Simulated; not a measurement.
# Two runs on PtPb

System: PtPb (4 atoms in the cell).
Method of run A: DFT PBEsol, scalar-relativistic, plane waves, PAW, no spin polarisation.

The structure derives from an entry of the Crystallography Open Database. Text and figures count atoms from 1; the logs count them from 0 in places.

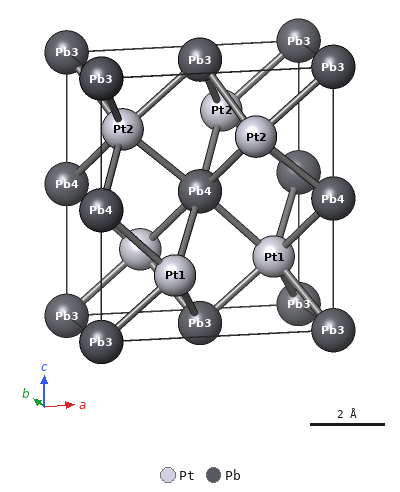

**Figure 1.** The input geometry (ball-and-stick view of the cell 2 times as large as that of the calculation, set on its symmetry axes, seen slightly off an axis; atoms are numbered from 1 in the order of the input). Near neighbours in the crystal (not all of them lie inside the picture): Pt has 6 Pb at 2.69 to 2.92 Å; Pb has 6 Pt at 2.69 to 2.92 Å.

## The input, run A
```yaml
crystal:
  lattice:
    - [3.743132998, 0.0, 0.0]
    - [-1.871566499, 3.241648266, 0.0]
    - [0.0, 0.0, 7.266139484]
  atoms:
    - { symbol: Pt, position: [0.3175943845, 0.6351887689, 0.2381957883] }
    - { symbol: Pt, position: [0.6666666667, 0.3333333333, 0.75] }
    - { symbol: Pb, position: [0.0, 0.0, 0.0] }
    - { symbol: Pb, position: [0.0, 0.0, 0.5] }
basis:
  ecutwfc: 420
kpoints:
  mp_grid: { grid: [12, 12, 8] }
hamiltonian:
  xc: pbesol
scf:
  occupations: { method: gaussian, width: 0.15 }
output:
  forces: true
  stress: true
  eigenvalues: true
```

Command:
```bash
dft run input.yaml --threads 1 --pin off --max-ram 2560MiB --backend cpu --events-out ev --progress --plain --runs-dir out
```

Hardware: 1 thread of Arm Neoverse V2, 24 GiB of memory available, shared host.

## Output, shortened to warnings, some set-up lines, iterations and results (run A)
```
Basis set: ecut = 420 eV, 1753 PW (Γ), exchange–correlation on 54×54×100 points (8 copies of the dense FFT grid, shifted against one another)
Symmetry: 2 space group operations
k-points: 320 of 1152 (time reversal used)
Initial density: superposition of atomic densities (neutral atoms: chi_scale 0, normalization atom), corrected by the library's trained network
[...]
SCF iter   1: F=—  HF=-48277.102062 eV  |F-HF|=—  |Δ(HF+E_count)|=         —  Δρ=4.38e-3  dr2=1.72e-2  ethr=1.77e-3  ⟨swp⟩=7.1  Hψ=50663  notcnv=0
SCF iter   2: F=—  HF=-48277.099274 eV  |F-HF|=—  |Δ(HF+E_count)|=   2.79e-3  Δρ=2.34e-3  dr2=5.31e-3  ethr=2.69e-5  ⟨swp⟩=2.9  Hψ=22697  notcnv=0
SCF iter   3: F=—  HF=-48277.097823 eV  |F-HF|=—  |Δ(HF+E_count)|=   1.45e-3  Δρ=4.81e-4  dr2=2.53e-4  ethr=8.29e-6  ⟨swp⟩=2.1  Hψ=19018  notcnv=0
SCF iter   4: F=—  HF=-48277.097788 eV  |F-HF|=—  |Δ(HF+E_count)|=   3.48e-5  Δρ=1.19e-4  dr2=2.17e-5  ethr=3.95e-7  ⟨swp⟩=2.3  Hψ=15233  notcnv=0
SCF iter   5: F=—  HF=-48277.097801 eV  |F-HF|=—  |Δ(HF+E_count)|=   1.26e-5  Δρ=3.94e-5  dr2=1.48e-6  ethr=3.39e-8  ⟨swp⟩=2.1  Hψ=16477  notcnv=0
SCF iter   6: F=-48277.097801 eV  HF=-48277.097801 eV  |F-HF|=6.29e-9  |Δ(HF+E_count)|=   4.11e-7  Δρ=8.69e-6  dr2=8.07e-8  ethr=1.56e-10  ⟨swp⟩=9.0  Hψ=64571  notcnv=0
SCF 1 converged in 6 iterations: F = -48277.097801 eV  dr2 = 8.07e-8
SCF converged after 6 iterations
Free energy (F): -48277.097801 eV
Harris-Foulkes:  -48277.097801 eV  (|F-HF|=6.29e-9)
Internal energy: -48277.079289 eV  (E = F + TS)
E sigma→0 (E₀):  -48277.088545 eV
Entropy (-TS):   -0.018512 eV (-4.628 meV/atom)
Fermi energy:    14.947489 eV
--- Per-component energies (eV) ---
  E_band       = -492.939792
  E_kinetic    = 1864.790888
  E_local      = -5896.255876  (includes V_loc(G=0)·N_el)
  E_nonlocal   = 1115.461164
  E_hartree    = 2281.557761
  E_xc         = -957.249892
  E_vxc        = -868.964047  (∫ρ·V_xc dr)
  E_paw        = -39154.909749  (= ΣΔE_a)
  E_vpaw       = -1271.081308  (= ΣTr[D̂ρ^β])
  E_aug_tail   = 0.000452  (compensation charges beyond the density's cutoff)
  E_ewald      = -7531.172234
  E_core_change = 0.698196  (= ΣΔE_core)
  E_smearing   = -0.018512  (= −TS)
  E_closure    = 0.000000  (closes the sum)
  Σ components = -48277.097801   (vs F -48277.097801, Δ=0.00e0)
--- Forces (eV/Å), atoms counted from 1 ---
  atom   1  Pt     0.00000000     0.42948157     0.41253538
  atom   2  Pt     0.00000000     0.05227200    -0.03397844
  atom   3  Pb     0.00000000    -0.32505441    -0.27719672
  atom   4  Pb     0.00000000    -0.15669888    -0.10134773
  max |Σ_I F_I| component: 1.25e-5 eV/Å
--- Stress (GPa, compression-positive) ---
       -0.489873       0.000000       0.000000
        0.000000       0.973004       0.429848
        0.000000       0.429848       0.578102
  P = ⅓ Tr σ = 0.3537 GPa (3.537 kbar)
```

Run B used a changed input.

## The two runs side by side

| quantity | run A | run B |
| --- | --- | --- |
| outcome | converged | converged |
| free energy per atom (eV) | −12069.2745 | −12069.2648 |
| energy per atom, smearing taken to zero (eV) | −12069.2721 | −12069.2625 |
| gap on the mesh (eV) | 0.00 | 0.00 |
| pressure (GPa) | 0.35 | 0.77 |
| largest force (eV/Å) | 0.596 | 0.808 |
| SCF iterations | 6 | 6 |
| irreducible k-points | 320 | 320 |
| plane waves at Γ | 1753 | 1753 |
| wall time (shared host) | 77 s | 78 s |

What was changed in the input?

The change (lines with − go, lines with + come):
```diff
-    - { symbol: Pt, position: [0.3175943845, 0.6351887689, 0.2381957883] }
+    - { symbol: Pt, position: [0.3569476602, 0.7138953205, 0.2677107452] }
```

With the same functional and potentials, run B lies 9.6 meV per atom higher. The pressure goes from 0.35 to 0.77 GPa. The largest force goes from 0.596 to 0.808 eV/Å. The number of SCF iterations is the same.

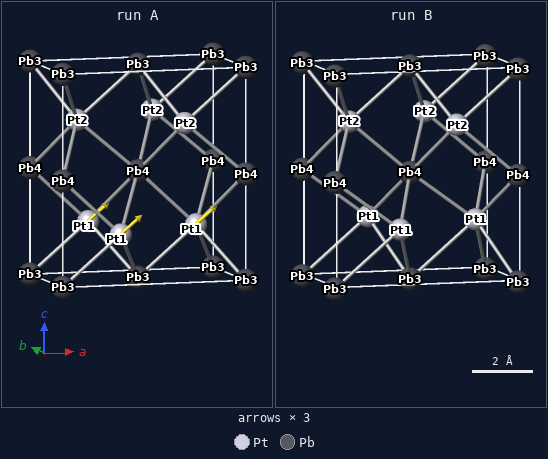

**Figure 2.** The two input geometries at one scale (ball-and-stick view of the cell 2 times as large as that of the calculation, set on its symmetry axes, seen slightly off an axis). The yellow arrows on the first give the shifts of the atoms relative to the cell, magnified 3 times. The atom that moves furthest is Pt1 (0.33 Å). Pb stays in place. The lattice vectors keep their values. Among the contacts that change: Pt1–Pb3 2.690 → 3.023 Å, Pt1–Pb4 2.919 → 2.685 Å.

## Output, shortened to warnings, some set-up lines, iterations and results (run B)
```
Basis set: ecut = 420 eV, 1753 PW (Γ), exchange–correlation on 54×54×100 points (8 copies of the dense FFT grid, shifted against one another)
Symmetry: 2 space group operations
k-points: 320 of 1152 (time reversal used)
Initial density: superposition of atomic densities (neutral atoms: chi_scale 0, normalization atom), corrected by the library's trained network
[...]
SCF iter   1: F=—  HF=-48277.063718 eV  |F-HF|=—  |Δ(HF+E_count)|=         —  Δρ=4.46e-3  dr2=1.80e-2  ethr=1.77e-3  ⟨swp⟩=7.1  Hψ=50816  notcnv=0
SCF iter   2: F=—  HF=-48277.060802 eV  |F-HF|=—  |Δ(HF+E_count)|=   2.92e-3  Δρ=2.38e-3  dr2=5.50e-3  ethr=2.82e-5  ⟨swp⟩=2.8  Hψ=22576  notcnv=0
SCF iter   3: F=—  HF=-48277.059312 eV  |F-HF|=—  |Δ(HF+E_count)|=   1.49e-3  Δρ=4.82e-4  dr2=2.59e-4  ethr=8.59e-6  ⟨swp⟩=2.1  Hψ=19049  notcnv=0
SCF iter   4: F=—  HF=-48277.059278 eV  |F-HF|=—  |Δ(HF+E_count)|=   3.44e-5  Δρ=1.20e-4  dr2=2.24e-5  ethr=4.04e-7  ⟨swp⟩=2.4  Hψ=15309  notcnv=0
SCF iter   5: F=—  HF=-48277.059292 eV  |F-HF|=—  |Δ(HF+E_count)|=   1.42e-5  Δρ=4.00e-5  dr2=1.68e-6  ethr=3.50e-8  ⟨swp⟩=2.2  Hψ=16623  notcnv=0
SCF iter   6: F=-48277.059293 eV  HF=-48277.059293 eV  |F-HF|=3.25e-9  |Δ(HF+E_count)|=   3.78e-7  Δρ=9.09e-6  dr2=9.68e-8  ethr=1.56e-10  ⟨swp⟩=9.1  Hψ=65223  notcnv=0
SCF 1 converged in 6 iterations: F = -48277.059293 eV  dr2 = 9.68e-8
SCF converged after 6 iterations
Free energy (F): -48277.059293 eV
Harris-Foulkes:  -48277.059293 eV  (|F-HF|=3.25e-9)
Internal energy: -48277.040800 eV  (E = F + TS)
E sigma→0 (E₀):  -48277.050046 eV
Entropy (-TS):   -0.018493 eV (-4.623 meV/atom)
Fermi energy:    14.951226 eV
--- Per-component energies (eV) ---
  E_band       = -493.243577
  E_kinetic    = 1865.082938
  E_local      = -5909.601159  (includes V_loc(G=0)·N_el)
  E_nonlocal   = 1115.486643
  E_hartree    = 2288.002038
  E_xc         = -957.345243
  E_vxc        = -869.086159  (∫ρ·V_xc dr)
  E_paw        = -39154.938940  (= ΣΔE_a)
  E_vpaw       = -1271.123472  (= ΣTr[D̂ρ^β])
  E_aug_tail   = 0.000463  (compensation charges beyond the density's cutoff)
  E_ewald      = -7524.425734
  E_core_change = 0.698196  (= ΣΔE_core)
  E_smearing   = -0.018493  (= −TS)
  E_closure    = 0.000000  (closes the sum)
  Σ components = -48277.059293   (vs F -48277.059293, Δ=0.00e0)
--- Forces (eV/Å), atoms counted from 1 ---
  atom   1  Pt     0.00000000    -0.45955085    -0.66484350
  atom   2  Pt     0.00000000    -0.06722683     0.05482420
  atom   3  Pb     0.00000000     0.12696883     0.12764439
  atom   4  Pb     0.00000000     0.39980891     0.48235444
  max |Σ_I F_I| component: 2.05e-5 eV/Å
--- Stress (GPa, compression-positive) ---
        1.694797       0.000000       0.000000
        0.000000      -0.449020       0.659213
        0.000000       0.659213       1.055471
  P = ⅓ Tr σ = 0.7671 GPa (7.671 kbar)
```

For both runs: Spin–orbit coupling is left out, which matters for Pb and Pt.
